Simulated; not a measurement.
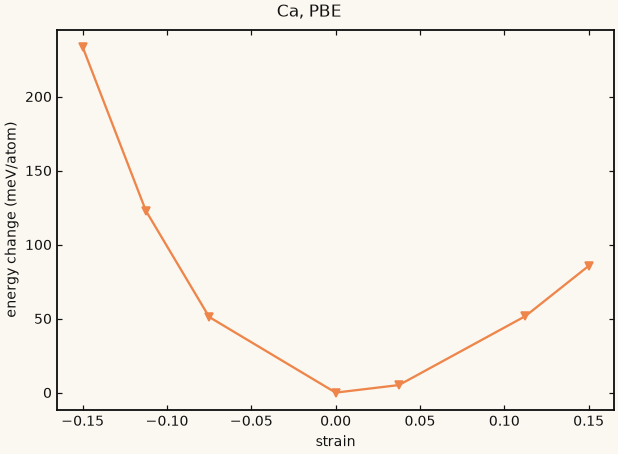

Plotted: energy change against strain for Ca, space group Pm-3m (No. 221).

The given structure:
```xyz
1
Lattice="3.4887 0.0000 0.0000 0.0000 3.4887 0.0000 0.0000 0.0000 3.4887" Properties=species:S:1:pos:R:3 pbc="T T T"
Ca    0.0000    0.0000    0.0000
```

Computed with an electronic-structure code: homogeneous strain of a crystal along one Voigt pattern with engineering shear, fractional coordinates fixed, by plane-wave density functional theory with PAW datasets, free energies less that of the undisturbed cell, pressure positive in compression; scalar-relativistic. Level: PBE, no spin polarisation.

wave cutoff 420 eV; k mesh 14×14×14; occupations Gaussian; smearing width 0.15 eV; k shift (0, 0, 0) (mesh steps); start as given; strain pattern (0, 1, 0, 0, 0, 0) (xx yy zz yz xz xy with engineering shear).

From this curve and the settings, what does the calculation give for the tensile stress summed over the strain pattern and pressure at the same points?

The tensile stress summed over the strain pattern rises from −13.4 GPa at strain −0.1500 to 3.6 GPa at 0.1500, and changes sign near 0.007. The pressure falls from 3.424 GPa at strain −0.1500 to −0.549 GPa at 0.1500, and changes sign near 0.028.

```json
{"strain": "-0.1500", "tensile stress summed over the strain pattern (GPa)": "-13.4", "pressure (GPa)": "3.424"}
{"strain": "-0.1125", "tensile stress summed over the strain pattern (GPa)": "-9.1", "pressure (GPa)": "2.378"}
{"strain": "-0.0750", "tensile stress summed over the strain pattern (GPa)": "-5.5", "pressure (GPa)": "1.510"}
{"strain": "0.0000", "tensile stress summed over the strain pattern (GPa)": "-0.3", "pressure (GPa)": "0.281"}
{"strain": "0.0375", "tensile stress summed over the strain pattern (GPa)": "1.2", "pressure (GPa)": "-0.089"}
{"strain": "0.1125", "tensile stress summed over the strain pattern (GPa)": "3.2", "pressure (GPa)": "-0.495"}
{"strain": "0.1500", "tensile stress summed over the strain pattern (GPa)": "3.6", "pressure (GPa)": "-0.549"}
```

Keep in mind: reference crystal is not relaxed.

Timing: 7 of the runs behind this (PBE single point) needed 2.2 to 8.7 s of wall time each (median 6 s), on one thread (processor not recorded). The program was a development build.
